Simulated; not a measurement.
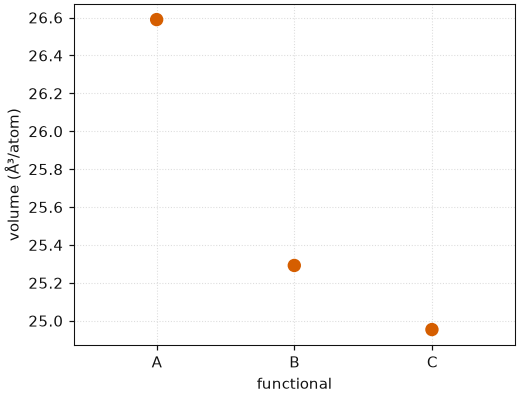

The picture above shows the volume by functional for Mg₃Sb₂, space group P-3m1 (No. 164). The labels are replaced by letters. In alphabetical order the cases are: LDA; PBE; PBE+D3(BJ).

Cell as given: a = 4.582 Å, b = 4.582 Å, c = 7.244 Å, α = 90.00°, β = 90.00°, γ = 120.00°; 5 atoms.

How it was computed, with an electronic-structure code: volume and cell lengths of one structure relaxed by several density functionals; plane waves with PAW datasets, Γ-centred k mesh. All runs: no spin polarisation.

- occupations: Gaussian
- smearing width: 0.01 eV

The space group named is that of the starting cell.

Which letter stands for which functional?

A: PBE (26.6 Å³/atom); B: PBE+D3(BJ) (25.3 Å³/atom); C: LDA (25.0 Å³/atom).

Limits of the calculation: a crossing between the sampled k points may be missed.

Timing: 3 of the runs behind this (inputs of 5 atoms) took 15 to 66 s of wall time each, on 1 to 2 threads of AMD EPYC 9B45 (Zen 5) or Intel Xeon 6975P-C (Granite Rapids). The hosts were shared, and the program was a development build.
